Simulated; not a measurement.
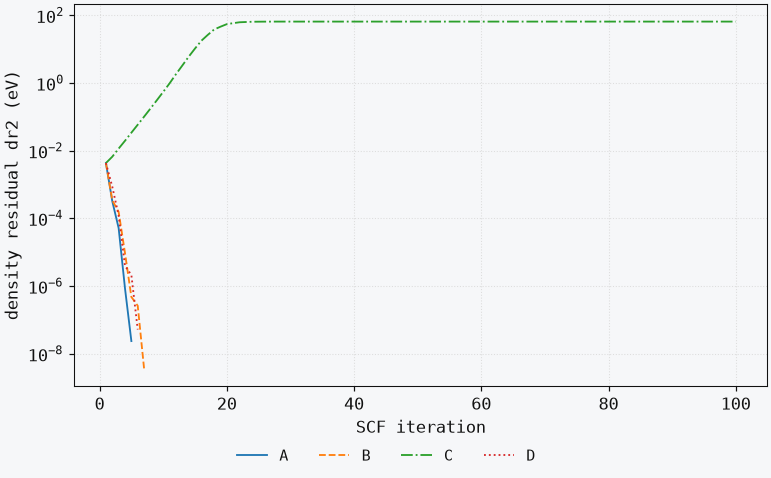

The same cell was run with different SCF settings; each curve is one run.
- system: MgRh (Pm-3m, 2 atoms in the cell)
- method: unnamed code, DFT, PBE, PAW, plane waves, scalar-relativistic; cutoff 420 eV, 8×8×8 k-mesh, Fermi–Dirac smearing of 0.1 eV
All start from atomic densities corrected by a trained network.
Iteration limit: 100.

A: Broyden, beta 0.5, preconditioner ldos
B: Broyden, beta 0.5, preconditioner kerker
C: linear mixing, beta 0.5, no preconditioner
D: Broyden, beta 0.3, history 16, no preconditioner

> Which runs converged, and in how many iterations?

Run A converged in 5 iterations. Run D converged in 6 iterations. Run B converged in 7 iterations. Run C stopped unconverged after 100 (the residual grew by about 4 orders of magnitude and ended in a two-step oscillation of the energy, not drawn).

The converged runs agree in energy within 1 meV per atom.

Run times: 4 timed runs behind this (inputs of 2 atoms; 1 unconverged or failed) lasted 0.67 to 9.9 s of wall time each, on 2 threads of Arm Neoverse V1. The hosts were shared, so the times are rough. The program was a development build.
